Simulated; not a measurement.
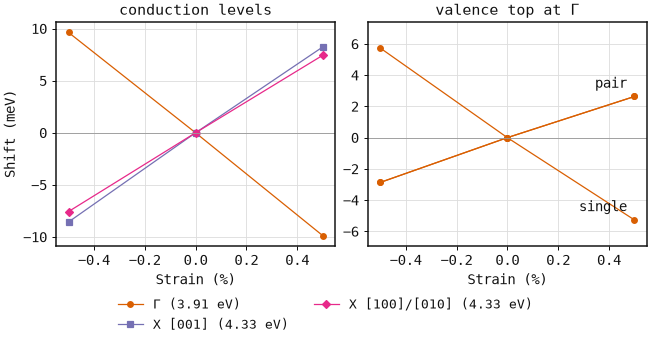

Shifts of the lowest conduction level at the points named, against the centre of the valence top at Γ (unstrained energies in the legend), and the splitting of that top about its centre. Directions are on the cubic axes.

System: rocksalt CsI, space group Fm-3m (No. 225), 2 atoms in the primitive cell, in a cell relaxed beforehand; cubic a = 7.638 Å. Here the cell is stretched along z by ±0.5 %, with x and y held, and the atoms are carried along without relaxing. PBEsol, built-in PAW set, no spin polarisation, no spin-orbit coupling, 6×6×6 k mesh, 420 eV cutoff, fixed occupations.

### How fast does each conduction level move?

For each 1 % of strain: −20 meV at Γ, +17 meV at X [001] and +15 meV at X [100]/[010].

### What shear deformation potential follows for the X levels?

For the X levels E[001] − E[100] = Ξu (εzz − εxx), and the splitting is +2 meV for 1 %, so Ξu = 0.2 eV.

### How does the valence top split?

The threefold valence top splits at 16 meV for each 1 % of strain; under tension the single level lies below the pair. With E(single) − E(pair) = 3b (εzz − εxx), b = −0.55 eV.

Spin-orbit coupling is left out, which matters for Cs and I. The PAW data sets were made with another functional. LDA, GGA and most meta-GGA functionals understate gaps. The usual form of CsI is CsCl-type. Spin-orbit coupling, left out here, splits this threefold top even without strain.

Time and hardware: 3 timed runs behind this (inputs of 2 atoms) needed 2.3 to 3.6 s of wall time each, on one thread of AMD EPYC 7B13 (Zen 3). Launch command: `dft run input.yaml --threads 1 --pin off --max-ram 3072MiB --backend cpu --events-out ev --progress --plain --runs-dir out`. The hosts were shared with other jobs. The program was a development build.
